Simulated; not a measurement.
A series of calculations on InP and related structures

## 1. Relaxation

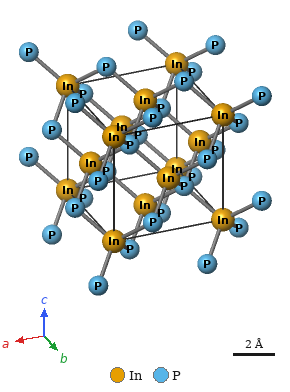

Solid InP (set up in F-43m), before the relaxation. Style: ball-and-stick. Shown: the conventional cell (4 times the calculation's cell), from a free direction. Lengths and directions refer to the drawn axes.

Theory: DFT PBE, scalar-relativistic, plane waves, PAW.

Input file:
```yaml
crystal:
  lattice:
    - [0.0, 2.9519763857, 2.9519763857]
    - [2.9519763857, 0.0, 2.9519763857]
    - [2.9519763857, 2.9519763857, 0.0]
  atoms:
    - { symbol: In, position: [0.0, 0.0, 0.0] }
    - { symbol: P, position: [0.25, 0.25, 0.25] }
basis:
  ecutwfc: 420
kpoints:
  mp_grid: { grid: [10, 10, 10] }
hamiltonian:
  xc: pbe
scf:
  occupations: { method: gaussian, width: 0.02 }
output:
  forces: true
  stress: true
  eigenvalues: true
relax:
  adjacent_minimum: "off"
  f_tol: 0.005
  max_steps: 80
  cell: { stress_tol: 0.05 }
```

Command:
```bash
dft run input.yaml --threads 4 --pin off --max-ram 10240MiB --backend cpu --events-out ev --progress --plain --runs-dir out
```

Where does the relaxation end?

Answer. Over 2 accepted moves (3 points after the start) the energy falls by 4.0 meV per atom. All forces vanish by symmetry, so only the cell relaxes. The pressure goes from 1.78 to −0.01 GPa. The SCF was repeated once at an unchanged geometry on a basis and grid sized afresh for the cell, which shifted the energy by 0.2 meV per atom at most. The atoms keep their places relative to the cell (all moves are under 0.005 Å). Cell: a = b = c 5.904 → 5.960 Å (+0.9 %). Volume +2.9 %. Some distances before and after: In1–P2 2.556 → 2.581 Å. The space group stays F-43m (No. 216).

Step by step:

```
step  E − E(0), meV/atom  pressure, GPa  volume, Å³/atom                      note
   0                0.00           1.78           25.724                          
   1               -3.69          -0.24           26.562                          
   2               -3.80          -0.01           26.461                          
   3               -3.96          -0.01           26.461  same geometry, new basis
```

After the run, drawn alike:

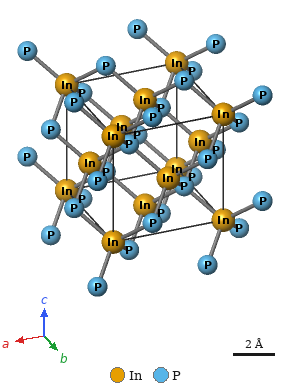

## 2. Relaxation

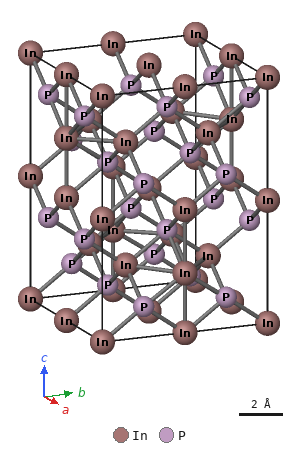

This is the input geometry for a relaxation of a defect cell of composition In9P8. Style: ball-and-stick. Shown: the larger cell on standard axes (2 times the calculation's cell), slightly off an axis.

Case: In interstitial, charge +0, atoms relaxed.

Method: DFT PBE, scalar-relativistic, plane waves, PAW.

Input file:
```yaml
crystal:
  lattice:
    - [0.0, 5.9597880294, -5.9597880294]
    - [-5.9597880294, 0.0, -5.9597880294]
    - [-5.9597880294, 5.9597880294, 0.0]
  atoms:
    - { symbol: In, position: [0.5, 0.0, 0.5] }
    - { symbol: In, position: [0.0, 1.0, 0.5] }
    - { symbol: In, position: [0.5, 0.5, 0.5] }
    - { symbol: In, position: [0.0, 0.5, 0.5] }
    - { symbol: In, position: [0.5, 0.0, 0.0] }
    - { symbol: In, position: [0.0, 1.0, 0.0] }
    - { symbol: In, position: [0.5, 0.5, 0.0] }
    - { symbol: In, position: [0.0, 0.5, 0.0] }
    - { symbol: P, position: [0.625, 0.125, 0.125] }
    - { symbol: P, position: [0.125, 0.125, 0.125] }
    - { symbol: P, position: [0.625, 0.625, 0.125] }
    - { symbol: P, position: [0.125, 0.625, 0.125] }
    - { symbol: P, position: [0.625, 0.125, 0.625] }
    - { symbol: P, position: [0.125, 0.125, 0.625] }
    - { symbol: P, position: [0.625, 0.625, 0.625] }
    - { symbol: P, position: [0.125, 0.625, 0.625] }
    - { symbol: In, position: [0.260307501, 0.2572061628, 0.2448696828], spin: 1.0 }
basis:
  ecutwfc: 420
  xc_grid: 2
kpoints:
  mp_grid: { grid: [3, 3, 3], shift: [0.0, 0.0, 0.0] }
hamiltonian:
  xc: pbe
scf:
  occupations: { method: gaussian, width: 0.02 }
output:
  forces: true
  stress: false
  eigenvalues: true
  populations: true
  write_density: true
  write_potential: true
  elf: true
  volumetric_format: npy
magnetization:
  spin_polarized: true
relax:
  adjacent_minimum: "off"
  f_tol: 0.02
  max_steps: 60
```

Command:
```bash
dft run input.yaml --threads 4 --pin off --max-ram 10240MiB --backend cpu --events-out ev --progress --plain --runs-dir out
```

Where does the relaxation end?

Answer. The energy falls by 0.550 eV per cell of the calculation in 3 accepted moves (4 points after the start). Largest force component: 1.6 eV/Å at the start, 0.0087 eV/Å at the end. 1 step only repeated the SCF at the same geometry. The largest move is that of In7, 0.11 Å along −c. Largest moves by element: In 0.11 Å, P 0.06 Å. The cell stays as it was. Near-neighbour distances that change, for instance: In7–In17 2.876 → 3.086 Å, In1–In17 2.951 → 3.087 Å, P9–In17 2.511 → 2.631 Å, In4–In17 2.970 → 3.087 Å. Bond angles that change, for instance: P13–In2–P16 109.5° → 114.9°, P15–In4–In17 127.1° → 122.5°, P15–In1–In17 126.9° → 122.5°. The program noted that the starting moments weren't kept. The run took 100 s on 4 threads of Intel(R) Xeon(R) 6975P-C (Granite Rapids) (shared host), peak memory 1.7 GiB.

The end point in the same view:

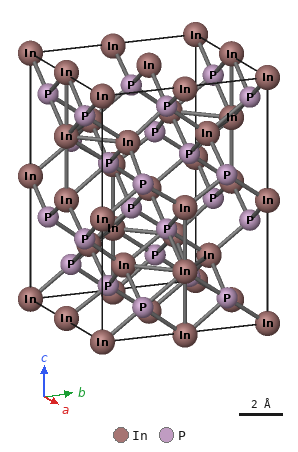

Limits of the set-up: the periodic images lie only 8.4 Å apart, so the values are limited by the cell's size.

## 3. Path

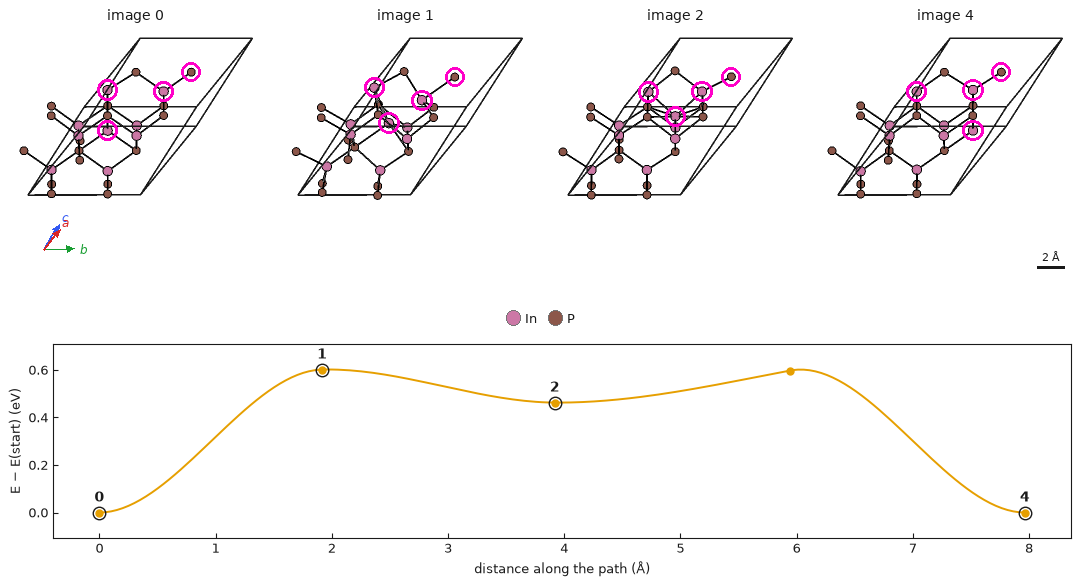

A nudged-elastic-band calculation for a defect cell of composition In9P8 (17 atoms in the cell). Images are numbered from 0 (start) to 4 (end). Style: ball-and-stick. Shown: the reduced simulation cell (origin moved), from a free direction. The atoms that move most are ringed. Lengths and directions refer to the drawn axes. Bonds to atoms that aren't drawn are left out.

The calculation used DFT PBE, scalar-relativistic, plane waves, PAW. Settings: plane-wave cutoff 420 eV; k-point mesh 3 × 3 × 3; Gaussian smearing 0.02 eV; 3 movable images; climbing image.

Describe the mechanism and the energy profile.

Answer. The barrier is about 0.60 eV in both directions, with image 1 at the top; the ends have the same energy. The profile has 2 maxima (images 1, 3) with a dip at image 2 (+0.46 eV), so the process runs in steps. The path has more than one stage, and so few images may leave a stage unresolved. An In atom travels furthest, 4.15 Å from end to end, along +b, on a path that bends up to 1.09 Å away from the straight line. At the highest image its nearest neighbour (P) is 2.61 Å away, against 2.63 Å at the start, and the surrounding atoms stand up to 1.12 Å off the mean of their end positions. The band converged in 25 iterations. The largest component of the band force went from 63 to 0.044 eV/Å. The climbing image converged on the top of the path. Its curvatures weren't checked.

Limits of the set-up: the periodic images lie only 8.4 Å apart, so the values are limited by the cell's size.

Cost: 15 min on 4 threads of Intel(R) Xeon(R) 6975P-C (Granite Rapids) (shared host), peak memory 2.7 GiB.
